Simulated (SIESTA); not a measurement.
## A series of single points on Ni

System: Ni (Im-3m, 1 atom in the cell).
Method: Kohn-Sham DFT of a periodic cell, PBEsol, PseudoDojo 0.4 standard, converted to PSML, spin-polarised (SIESTA 5.4.2).

The 7 runs differ only in the geometry, by an even scaling of the cell at fixed fractional positions. The structure derives from a Materials Project entry.

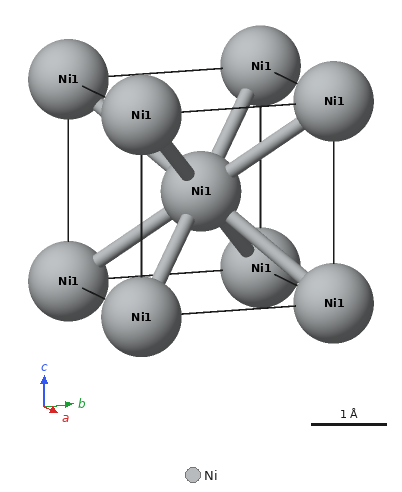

Figure 1. The structure of run 4 (ball-and-stick view of the cell 2 times as large as that of the calculation, set on its symmetry axes, seen slightly off an axis; atoms are numbered from 1 in the order of the input). An atom can appear more than once, as a periodic image.

## Input of run 4
```
SystemName                      Ni
SystemLabel                     Ni
NumberOfSpecies                 1
NumberOfAtoms                   1
%block ChemicalSpeciesLabel
  1  28 Ni
%endblock ChemicalSpeciesLabel

LatticeConstant                 1.0 Ang
%block LatticeVectors
    -1.3837154700     1.3837154700     1.3837154700
     1.3837154700    -1.3837154700     1.3837154700
     1.3837154700     1.3837154700    -1.3837154700
%endblock LatticeVectors
AtomicCoordinatesFormat         Fractional
%block AtomicCoordinatesAndAtomicSpecies
     0.0000000000     0.0000000000     0.0000000000  1  Ni
%endblock AtomicCoordinatesAndAtomicSpecies

%block kgrid.MonkhorstPack
   13   0   0  0.0
    0  13   0  0.0
    0   0  13  0.0
%endblock kgrid.MonkhorstPack
XC.Functional                   GGA
XC.Authors                      PBEsol
PAO.BasisSize                   DZP
PAO.EnergyShift                 0.003 Ry
Mesh.Cutoff                     800 Ry
Spin                            polarized
%block DM.InitSpin
    1   1.000
%endblock DM.InitSpin
OccupationFunction              FD
ElectronicTemperature           0.05 eV
MaxSCFIterations                200
SCF.MustConverge                false
SCF.Mixer.Method                Pulay
SCF.Mixer.Weight                0.1
SCF.Mixer.History               10
SCF.DM.Tolerance                5.0e-05
SCF.H.Tolerance                 1.0e-03 eV
WriteForces                     true
Charge.Mulliken                 end
Charge.Hirshfeld                end
Charge.Voronoi                  end
SaveRho                         true
SaveElectrostaticPotential      true
%block PAO.Basis
  Ni 5
  n=3 0 2
    2.437 0.000
  n=4 0 2
    7.067 0.000
  n=3 1 2
    2.721 0.000
  n=4 1 1
    7.067
  n=3 2 2
    4.466 0.000
%endblock PAO.Basis
```

Command:
```bash
siesta < Ni.fdf > Ni.out 2>&1
```

Lattice vectors (Å) and fractional positions of run 4:
```
  -1.383715    1.383715    1.383715
   1.383715   -1.383715    1.383715
   1.383715    1.383715   -1.383715
Ni  0.000000  0.000000  0.000000
```

Run 6 has the same physical settings and fractional positions; its lattice vectors (Å) are:
```
  -1.401924    1.401924    1.401924
   1.401924   -1.401924    1.401924
   1.401924    1.401924   -1.401924
```

## Results, with one run withheld

| run | volume per atom (Å³) | free energy per atom, from the lowest run given (meV) | pressure (GPa) |
| --- | --- | --- | --- |
| 1 | 9.962 | 14.70 | 11.04 |
| 2 | 10.174 | 3.99 | 5.31 |
| 3 | 10.385 | 0.00 | 0.74 |
| 4 | 10.597 | 2.02 | −3.37 |
| 5 | 10.809 | 9.27 | −7.35 |
| 6 | 11.021 | ? | ? |
| 7 | 11.233 | 39.36 | −14.39 |

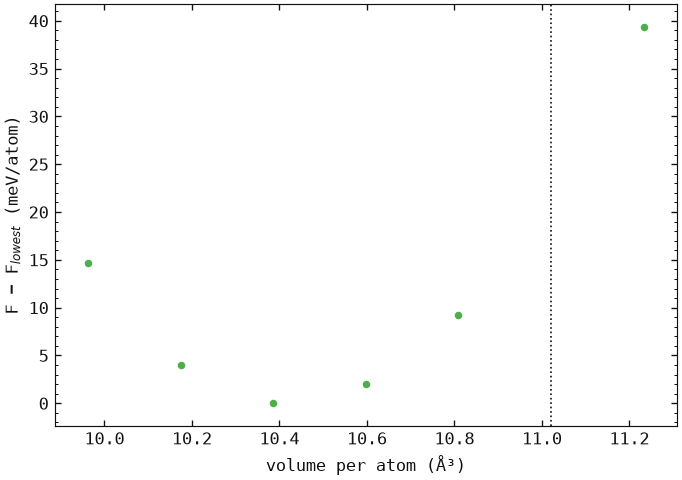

Figure 2. Free energy per atom of the runs given; the dotted line marks run 6.

Estimate the energy of run 6 from the others.

A cubic polynomial in V^(−2/3) (the Birch–Murnaghan form), fitted to the 6 runs given, misses them by at most 0.12 meV per atom. With x = V^(−2/3) − 0.20838 Å⁻², it reads F = 0.4476 − 899.22 x + 3.7105e+05 x² − 9.6868e+05 x³ (meV per atom). At run 6 it gives 21.98 meV per atom, and the run itself gives 21.95. The slope of the fit gives a pressure −dF/dV of −11.37 GPa there, and the run prints −11.63 GPa. The two needn't agree exactly: the fit is approximate, and the printed stress carries an error of its own. The fit has its minimum at 10.421 Å³ per atom, where V d²F/dV² gives 221 GPa: the bulk modulus at this level, since symmetry fixes the shape and the positions.

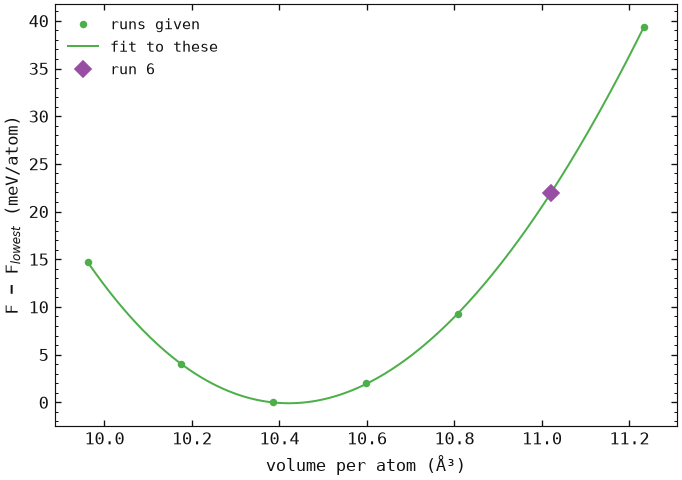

Figure 3. The fit and the withheld run.

## Some lines of the output (run 6)
```
[...]
outcell: Cell volume (Ang**3)        :     11.0213
stepf: Fermi-Dirac step function
siesta: Etot    =     -4560.224577
siesta: FreeEng =     -4560.244133
        iscf     Eharris(eV)        E_KS(eV)     FreeEng(eV)     dDmax    Ef(eV) dHmax(eV)
siesta: E_KS(eV) =            -4561.4962
siesta: E_KS - E_eggbox =     -4561.4962
siesta: Etot    =     -4561.496192
siesta: FreeEng =     -4561.512202
siesta:         Fermi =      -5.289003
siesta: Cell volume =         11.021323 Ang**3
    Orbital volume contribution        =           0.742381 eV
```

Notes: Points of doubt noted for this run: mulliken charges mean little with such far-reaching orbitals. With a small basis of atomic orbitals these values can differ much from converged plane-wave results.

Timing: 7 timed runs behind this (PBEsol single point) took 49 to 76 s of wall time each (median 59 s), on one thread of Arm Neoverse V2. The hosts were shared with other jobs, which can slow a run.
